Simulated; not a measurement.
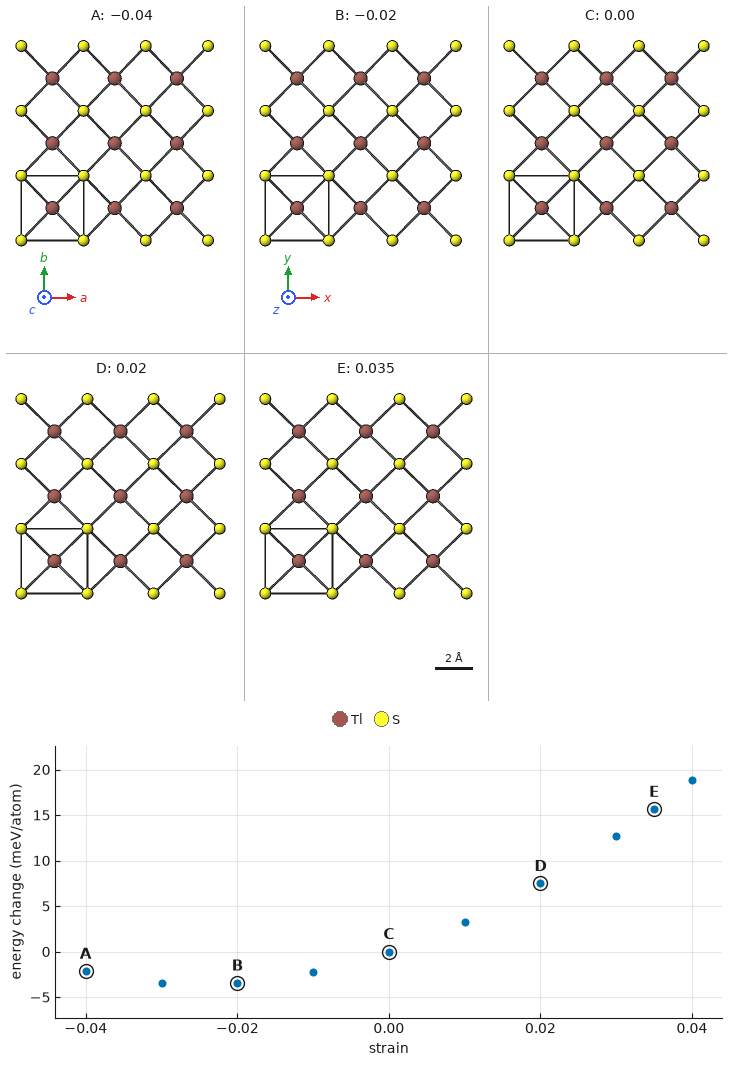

Energy scan for solid TlS (Pm-3m), in which the cell is strained along x alone, with the atoms kept at their fractional coordinates. x, y and z are the Cartesian axes of the input. The lettered frames are marked on the plot. The picture is a ball-and-stick view of the cell of the calculation, repeated 3 × 3 × 1 with one cell outlined, seen along the c axis.

Theory: DFT PBE+D3(BJ), scalar-relativistic, plane waves, PAW. Settings: plane-wave cutoff 420 eV; k-point mesh 14 × 14 × 14; occupations gaussian; smearing width 0.15 eV; no spin polarisation. Energies (free energies at the smearing named) are counted from the cell as listed in its source, which wasn't relaxed.

Question: Read off the main features of the energy profile.

Answer: Of the computed points the lowest is at the strain −0.03, −3.5 meV/atom. The end points stand at −2.2 meV/atom (−0.04) and 18.8 meV/atom (0.04). The unrelaxed reference is under a pressure of −1.9 GPa, which tilts the curve. The distortion takes the space group from Pm-3m to P4/mmm. At the strain −0.04 the cell of the drawing goes a 3.596 → 3.452 Å.

Timing: 10 of the runs behind this (PBE+D3(BJ) single point; inputs of 2 atoms) took 3.1 to 8.2 s of wall time each (median 6.9 s), on one thread (processor not recorded). Launch command: `dft run input.yaml --threads 1 --pin off --max-ram 1228MiB --backend cpu --events-out ev --progress --plain --runs-dir out`. The program was a development build.
